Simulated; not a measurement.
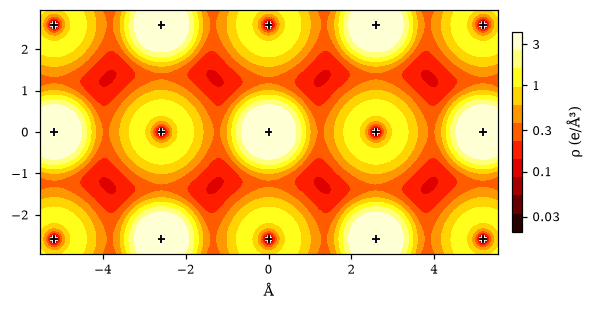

The valence charge density (pseudo) on a plane through atoms (crosses mark nuclei in the plane).

Method: Kohn-Sham DFT of a periodic cell, BLYP with D3(BJ), built-in PAW.

Candidates:
A. ZrS, a = 5.18 Å, b = 5.18 Å, c = 5.18 Å, α = 90.00°, β = 90.00°, γ = 90.00°. Space group Fm-3m.
B. FeAs2, a = 5.26 Å, b = 5.96 Å, c = 2.88 Å, α = 90.00°, β = 90.00°, γ = 90.00°. Space group Pnnm; the program warned that a starting moment wasn't kept; spin-polarised, but the moments vanished.

> Which candidate gave the map?

Candidate A: ZrS on the (001) plane of the conventional cell, which holds Zr and S. Zr–S (2.59 Å): the density is about 0.35 e/Å³ at the midpoint.

Cost: of two timed runs behind this (BLYP+D3(BJ) cell relaxation), the shorter needed 3.4 s of wall time and the longer 33 s, on 2 threads of AMD EPYC 9R45 (Zen 5) or Intel Xeon 6975P-C (Granite Rapids). Shared hosts; development build.
